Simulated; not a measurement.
```
Gd Tl
1.0
     4.69000    0.00000    0.00000
     0.00000    4.69000    0.00000
     0.00000    0.00000    4.69000
Gd Tl
1 3
Direct
  0.00000 0.00000 0.00000
  0.00000 0.50000 0.50000
  0.50000 0.00000 0.50000
  0.50000 0.50000 0.00000
```

Space group Pm-3m; spin-polarised.

These are results of DFT, LDA, PAW with the program's default frozen-core files, scalar-relativistic, not measurements.

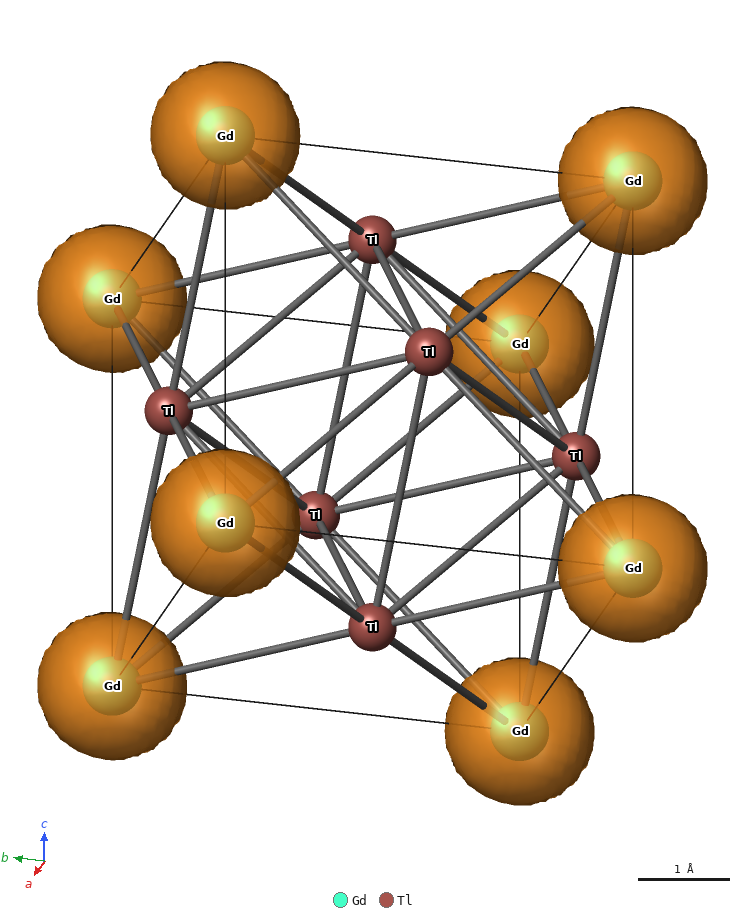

GdTl₃. Isosurfaces of the spin density (up minus down) at +0.4 (orange) and −0.4 e/Å³ (purple), seen at an oblique angle. Sticks mark near contacts.

In a PAW calculation such maps are meaningful between the atoms, not at the nuclei.

> Which atoms carry the moments, and with what signs?

The largest spin moments sit on Gd: +6.9 μB in one cell of 4 atoms: parallel main moments, as the calculation's own cell holds one site of this kind. The cell of the calculation (4 atoms) carries 7.0 μB of net spin moment. Only one sign reaches the isovalue.

A run of the calculation behind this (4 atoms in its input) needed 8.4 s of wall time on 2 threads of Arm Neoverse V1, with a peak memory of 0.47 GiB. The host was shared with other jobs. The program was a development build.
